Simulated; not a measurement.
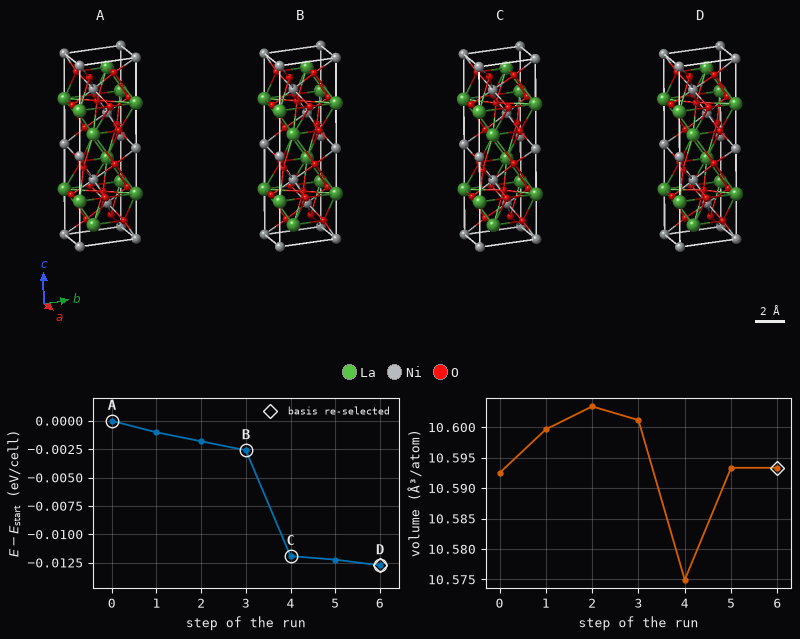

Frames of a relaxation of crystalline LaNiO3 (set up in C2/c), marked on the history of the run. A ball-and-stick model of the larger cell on standard axes (3 times the calculation's cell), seen slightly off an axis.

Case: film's bulk on the substrate's plane, third vector and atoms relaxed.

These are results of DFT LDA, scalar-relativistic, plane waves, PAW, not measurements.

Input
```yaml
crystal:
  lattice:
    - [5.3018603078, 0.0, 0.0]
    - [-2.6509301539, 4.5915457138, 0.0]
    - [2.6055432997, -1.5043111255, 4.3512220528]
  atoms:
    - { symbol: La, position: [0.25, 0.75, 0.25] }
    - { symbol: La, position: [0.75, 0.25, 0.75] }
    - { symbol: Ni, position: [0.0, 0.0, 0.0] }
    - { symbol: Ni, position: [0.5, 0.5, 0.5] }
    - { symbol: O, position: [0.707756081, 0.75, 0.792243919] }
    - { symbol: O, position: [0.792243919, 0.292243919, 0.25] }
    - { symbol: O, position: [0.25, 0.207756081, 0.707756081] }
    - { symbol: O, position: [0.292243919, 0.25, 0.207756081] }
    - { symbol: O, position: [0.75, 0.792243919, 0.292243919] }
    - { symbol: O, position: [0.207756081, 0.707756081, 0.75] }
basis:
  ecutwfc: 420
kpoints:
  mp_grid: { grid: [9, 9, 8] }
hamiltonian:
  xc: lda
scf:
  occupations: { method: gaussian, width: 0.1 }
output:
  forces: true
  stress: true
  eigenvalues: true
relax:
  adjacent_minimum: "off"
  f_tol: 0.01
  max_steps: 50
  cell: { fix: [a, b, gamma], stress_tol: 0.1 }
```

Launched with:
```bash
dft run input.yaml --threads 8 --pin off --max-ram 20480MiB --backend cpu --events-out ev --progress --plain --runs-dir out
```

Describe the path.

Answer. The largest moves relative to the cell, 0.13 Å, are those of O5, O7, O8 and O9. O5 goes roughly along [−1 1 1]. La and Ni stay in place. The drawn cell changes at constant volume: a 5.335 → 5.352 Å (+0.3 %), b unchanged at 5.302 Å, c 12.945 → 12.893 Å (−0.4 %), β 90.3° → 90.8°, γ 119.8° → 119.7°. Some distances before and after: La1–O8 2.659 → 2.786 Å, La1–O8 (another image) 2.662 → 2.537 Å, La1–O6 2.875 → 2.770 Å, La1–O6 (another image) 2.427 → 2.532 Å. Bond angles that change, for instance: Ni3–O10–Ni4 166.5° → 173.1°, La2–O8–La2 180.0° → 174.6°, La1–O10–La1 170.3° → 175.2°. The space group stays C2/c (No. 15). Over 5 accepted moves (6 points after the start) the energy falls by 12.7 meV per cell of the calculation. Largest force component: 0.083 eV/Å at the start, 0.0045 eV/Å at the end. The pressure goes from −0.02 to −0.21 GPa. The SCF was repeated once at an unchanged geometry on a basis and grid sized afresh for the cell, which shifted the energy by 0.5 meV per cell of the calculation at most. Energy changes below include the shifts from bases selected anew. From step 0 to 3: O atoms move most (0.03 Å), energy −2.6 meV per cell of the calculation. From step 3 to 4: O atoms move most (0.12 Å), volume −0.2 %, energy −9.3 meV per cell of the calculation. From step 4 to 6: volume +0.2 %, energy −0.8 meV per cell of the calculation.

The LDA cell relaxation behind this (10 atoms in its input) took 31 s (wall time) on 8 threads of AMD EPYC 9R45 (Zen 5), with a peak memory of 1.3 GiB. The host was shared, and the program was a development build.
